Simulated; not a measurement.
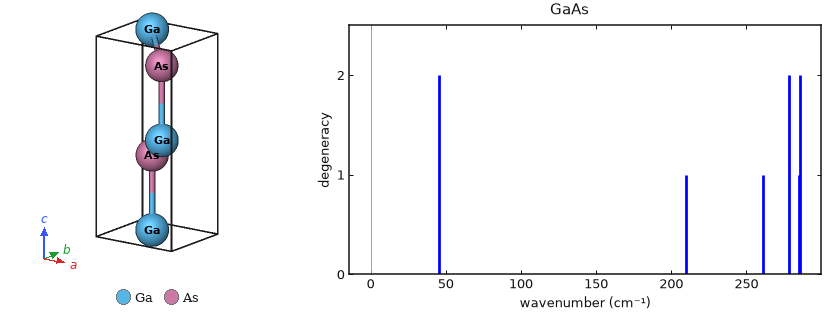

The picture above shows the zone-centre optical phonon frequencies (the three acoustic modes are left out) for GaAs, space group P6_3mc (No. 186). The conventional cell is drawn beside the plot.

Cell as given: a = 3.910 Å, b = 3.910 Å, c = 6.456 Å, α = 90.00°, β = 90.00°, γ = 120.00°; 4 atoms.

How it was computed, with an electronic-structure code: harmonic phonon frequencies at the zone centre with atoms at rest in the given cell, without the long-range term of polar modes, the three translations left out, imaginary frequencies are negative; plane waves with PAW datasets, Γ-centred k mesh. Level: PBE, no spin polarisation.

```
      setting            value
  wave cutoff           420 eV
       k mesh          12×12×6
  occupations            fixed
     pressure            8 GPa
phonon method  linear response
```

This calculation gives: highest mode 285.5 cm⁻¹ and lowest optical mode 45.7 cm⁻¹.

Now the cell is expanded by 6.1 % in volume, to 22.67 Å³/atom, with shape and atoms relaxed (pressure 3 GPa against 8). How do these quantities change?

The highest mode falls from 285.5 to 266.6 cm⁻¹ (−6.6 %) and the lowest optical mode rises from 45.7 to 52.6 cm⁻¹ (+15 %). The shift of the highest mode amounts to a Grüneisen parameter of 1.16.

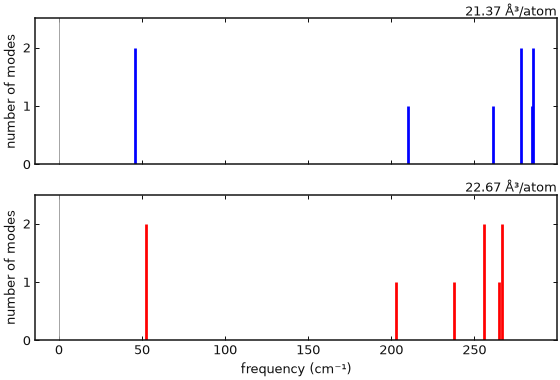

The two results together.

For 21.37 Å³/atom, limits of the calculation: response not fully shown to be converged on the k mesh; gap may have closed between mesh points.

For 22.67 Å³/atom, limits of the calculation: a crossing between the sampled k points may be missed; response not fully shown to be converged on the k mesh.

Cost: of two timed runs behind this (PBE phonon), the shorter took 6.5 min of wall time and the longer 6.7 min, on one thread of AMD EPYC 9R45 (Zen 5). Launch command: `dft run input.yaml --threads 1 --pin off --max-ram 3072MiB --backend cpu --events-out ev --progress --plain --runs-dir out`. The hosts were shared, so the times are rough. The program was a development build.
